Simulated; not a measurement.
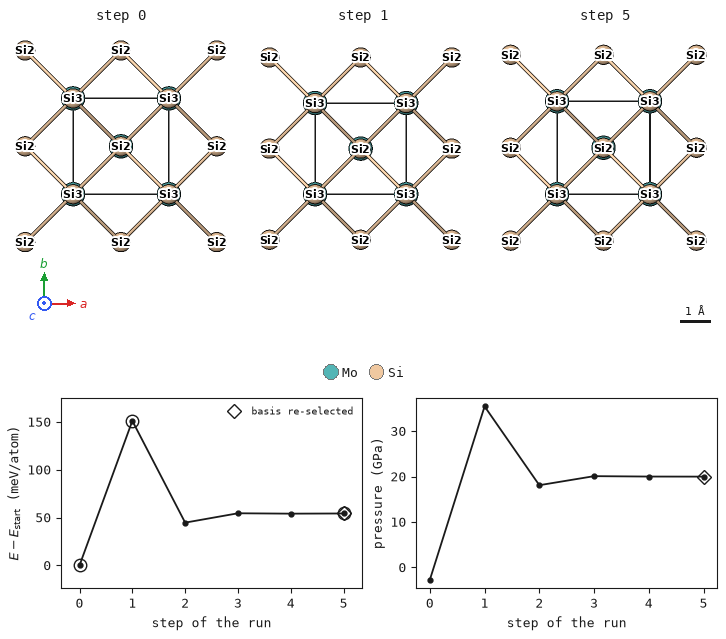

Frames of a relaxation of crystalline Si2Mo (set up in I4/mmm), marked on the history of the run. The picture is a ball-and-stick view of the conventional cell (2 times the calculation's cell), seen along the c axis. Lengths and directions refer to the drawn axes.

The run lets cell and atoms move.

Theory: Kohn-Sham DFT of a periodic cell, PBEsol, built-in PAW.

Input file:
```yaml
crystal:
  lattice:
    - [-1.6, 1.6, 3.9305]
    - [1.6, -1.6, 3.9305]
    - [1.6, 1.6, -3.9305]
  atoms:
    - { symbol: Mo, position: [0.0, 0.0, 0.0] }
    - { symbol: Si, position: [0.667, 0.667, 0.0] }
    - { symbol: Si, position: [0.333, 0.333, 0.0] }
hamiltonian:
  xc: pbesol
  pseudopotentials: { kind: paw }
kpoints:
  mp_grid: { grid: [12, 12, 12] }
scf:
  occupations: { method: fermi_dirac, width: 0.05 }
output:
  forces: true
  stress: true
  eigenvalues: true
relax:
  f_tol: 0.01
  max_steps: 40
  cell: { stress_tol: 0.05, p_target: 20.0 }
```

Command:
```bash
dft run input.yaml --threads 2 --pin off --max-ram 5632MiB --backend cpu --events-out ev --progress --plain --runs-dir out
```

**Describe the path.**

The largest moves relative to the cell, 0.007 Å, are those of Si atoms. Mo stays in place. The volume changes by −8.5 %, with a = b 3.200 → 3.103 Å (−3.0 %), c 7.861 → 7.651 Å (−2.7 %). Among the contacts that change: Si–Si 2.626 → 2.540 Å, Mo–Si 2.616 → 2.535 Å, Mo–Si 2.618 → 2.555 Å. The space group stays I4/mmm (No. 139). The energy rises by 54.2 meV per atom in 4 accepted moves (5 points after the start). With the target pressure of 20 GPa, the enthalpy E + pV changes by −87.6 meV per atom. Largest force component: 0.33 eV/Å at the start, 0.00072 eV/Å at the end. Pressure: −2.74 GPa at the start and 19.99 GPa at the end. The SCF was repeated once at an unchanged geometry on a basis and grid sized afresh for the cell, which shifted the energy by 0.2 meV per atom at most. Energy changes below include the shifts from bases selected anew. From step 0 to 1: volume −12.6 %, energy +151 meV per atom. From step 1 to 5: volume +4.7 %, energy −96.8 meV per atom.

```csv
step,"E − E(0), meV/atom","largest force component, eV/Å","pressure, GPa","volume, Å³/atom",note
0,0.00,0.3269,-2.74,13.416,
1,151.10,0.3087,35.45,11.723,
2,44.67,0.0212,18.10,12.359,
3,54.46,0.0060,20.09,12.277,
4,54.06,0.0008,20.00,12.280,
5,54.25,0.0007,19.99,12.280,"same geometry, new basis"
```

Time and hardware: the PBEsol cell relaxation behind this (3 atoms in its input) took 13 s of wall time on 2 threads of AMD EPYC 7R13 (Zen 3), with a peak memory of 0.45 GiB. The host was shared, so the time is rough. The program was a development build.
